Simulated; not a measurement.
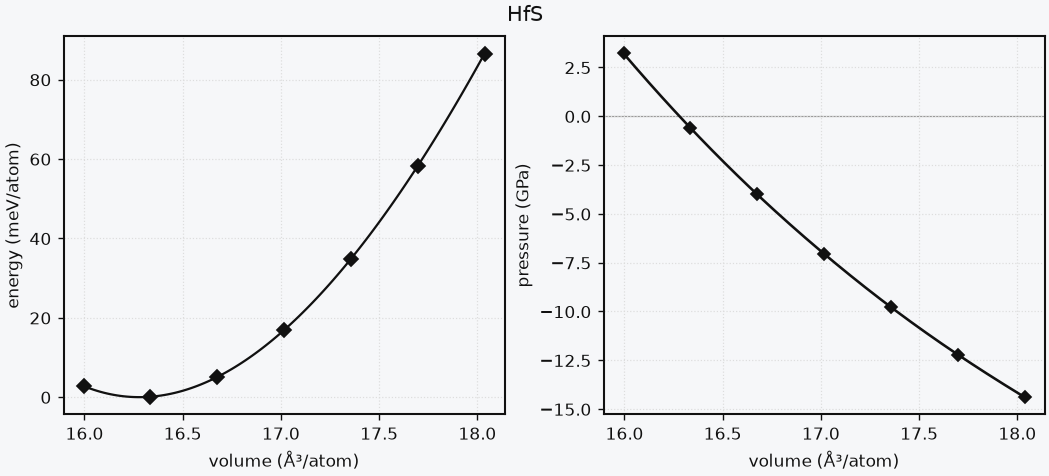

The plot gives the computed energy and pressure against volume for HfS, space group P-6m2 (No. 187).

Cell as given: a = 3.385 Å, b = 3.385 Å, c = 3.429 Å, α = 90.00°, β = 90.00°, γ = 120.00°; 2 atoms.

How it was computed, with an electronic-structure code: all-electron LAPW DFT, no spin polarisation; energies at scaled volumes of the given cell, shape and fractions fixed, counted from the fit's minimum, third-order Birch-Murnaghan fit. Level: LDA.

- k mesh: 9×9×8
- occupations: Fermi–Dirac
- smearing width: 0.05 eV
- potentials: all electron LAPW, scalar relativistic
- program settings: basis error eV/atom 0.001

The numbers behind the figure:

```csv
volume (Å³/atom),energy (meV/atom),pressure (GPa)
16.00,2.80,3.21
16.34,0.11,-0.60
16.68,5.07,-4.01
17.02,16.89,-7.05
17.36,34.83,-9.78
17.70,58.24,-12.21
18.04,86.54,-14.39
```

Caveats: the atomic fractions, and in a volume scan the shape, are frozen while scaling, which makes layered, chain and framework solids too stiff.

Timing: the LDA equation of state behind this (2 atoms in its input) needed 3 min on one thread of Intel Xeon at 2.7 GHz. The host was shared, and the program was a development build.
